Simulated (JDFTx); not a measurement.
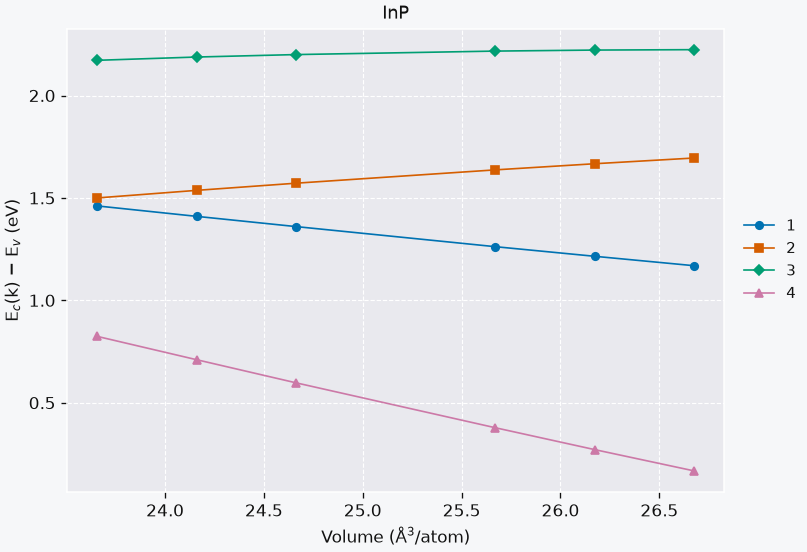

Lowest conduction level at each named k point, counted from the valence-band top at Γ. The curves are numbered.

System: zincblende InP, space group F-43m, 2 atoms in the primitive cell. The cell is scaled uniformly. Level of theory: LDA, PseudoDojo-SR-LDA-0.4.1-standard with smoothed tails, no spin polarisation, no spin-orbit coupling, 8×8×8 k mesh, 952 eV cutoff, Fermi-Dirac smearing of 0.05 eV; code JDFTx.

Q: Which curve belongs to which k point: K, L, X and Γ?

A: 1 is L; 2 is X; 3 is K; 4 is Γ. Γ falls by 0.65 eV, L falls by 0.29 eV, X rises by 0.20 eV and K rises by 0.05 eV.

Q: Which of these conduction levels is lowest, and does that change?

A: The lowest is the one at Γ, over the whole range, so among these points the gap stays direct.

Spin-orbit coupling is left out, which matters for In. LDA, GGA and most meta-GGA functionals understate gaps.

Cost: 6 timed runs behind this (LDA equation of state; inputs of 2 atoms) needed 1.7 to 1.8 min of wall time each (median 1.8 min), on one thread of Arm Neoverse V2. Launch command: `jdftx -c 1 -i InP.in -o InP.out`. The hosts were shared with other jobs.
